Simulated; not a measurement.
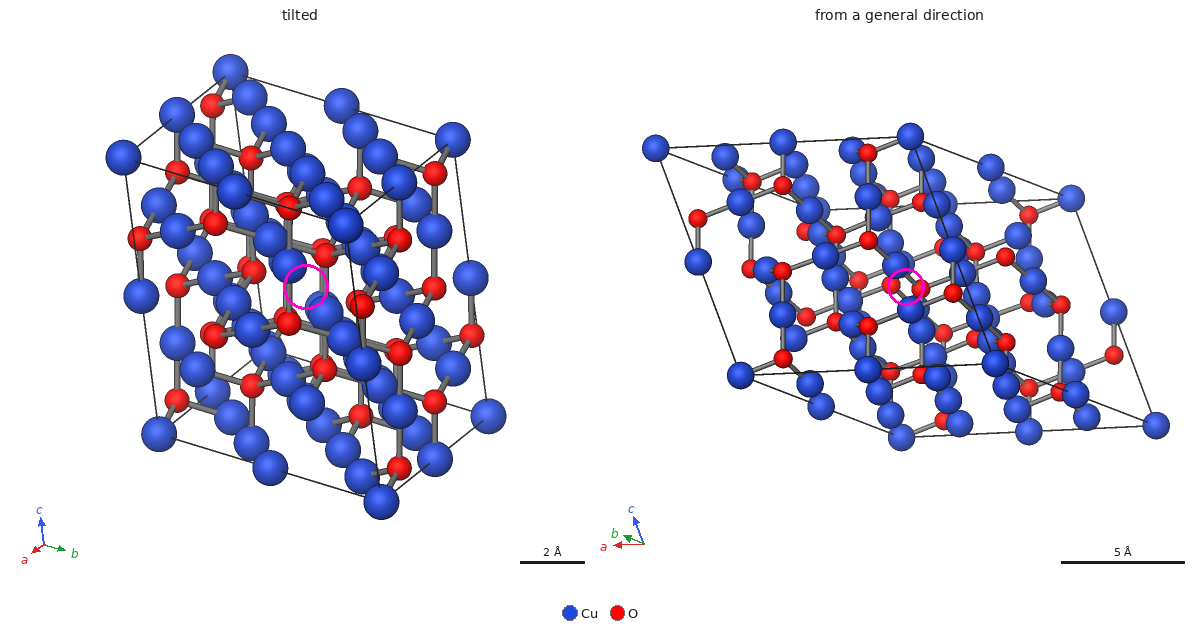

Structure drawing (ball-and-stick), viewed slightly off an axis and from a general direction. The edges of the supercell are marked. The host is Cu2O, in a cell of 72 sites, and the cell carries a charge of -1. A ring marks the defect's site.

> Where does the cell differ from the host, and how?

A copper vacancy. Around the empty site lie two O at about 1.8 Å.

Run with DFT PBE, scalar-relativistic, plane waves, PAW and these settings: a kinetic-energy cutoff of 420 eV, k-grid 2×2×2, Gaussian smearing of 0.02 eV, collinear spins.

> Does the defective cell carry a moment?

No net moment in this solution.

The atoms were relaxed in the host's cell with DFT PBE, scalar-relativistic, plane waves, PAW.

The PBE relaxation behind this (71 atoms in its input) needed 8.5 min (wall time) on 8 threads of Intel Xeon 6975P-C (Granite Rapids), with a peak memory of 14 GiB. The machine was shared with other jobs. The program was a development build.
